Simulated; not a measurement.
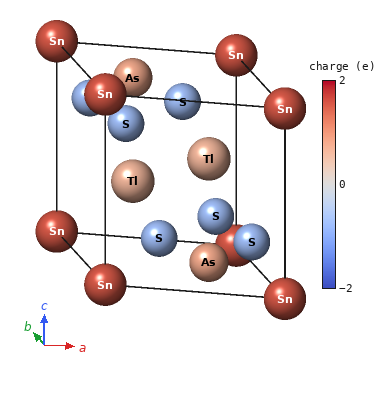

View slightly off an axis, drawn as a spheres-only model. The wireframe shows the simulation cell. The atoms of this Tl2SnAs2S6 cell are coloured by their Bader charge.

Theory: DFT, PAW plane waves, PBE. Numerical settings: plane waves up to 420 eV, k-mesh 5×5×4, Fermi-Dirac smearing of 0.1 eV, no spin polarisation.

Summarise the charge transfer.

Most positive: Sn; most negative: S. Charges: about Tl +0.6 e; Sn +1.5 e; As +0.8 e; S -0.7 e.

The geometry is that of a structure as deposited in the Crystallography Open Database, scaled to 101.5 % of the listed volume, without relaxation. It was run through an electronic-structure code as a DFT input.

Cost: the run behind this (11 atoms in its input) took 3 min of wall time on one thread (processor not recorded). The program was a development build.
